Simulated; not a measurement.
Consider Ba₄Zr₃TiO₁₂.

Ba₄Zr₃TiO₁₂, 60 atoms, a = 5.90 Å, b = 5.90 Å, c = 28.94 Å, α = 90.00°, β = 90.00°, γ = 120.00°.

Space group R-3m; computed without spin polarisation.

Method: DFT PBE, scalar-relativistic, plane waves, PAW.

Question: What can the converged valence pseudo-density and electron localisation function tell about the bonding?

Answer: Ba–O (2.95 Å): ρ at the midpoint is about 0.15 e/Å³; the ELF is about 0.10 at the midpoint (a closed-shell, largely ionic contact).

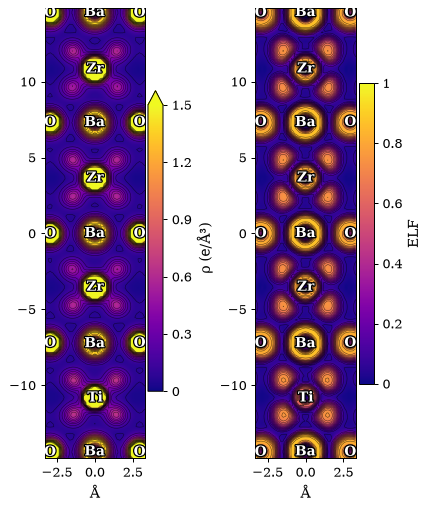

Computed valence pseudo-density and electron localisation function on the (100) plane of the conventional cell, in this order. Atoms just off the plane (O, 0.8 Å away) can leave unmarked features too.

The density is the valence pseudo-density of a PAW calculation; it isn't the true density close to the nuclei.

The PBE cell relaxation behind this (20 atoms in its input) took 5.6 min of wall time on 2 threads of Arm Neoverse V1, with a peak memory of 1.2 GiB. The host was shared with other jobs. The program was a development build.
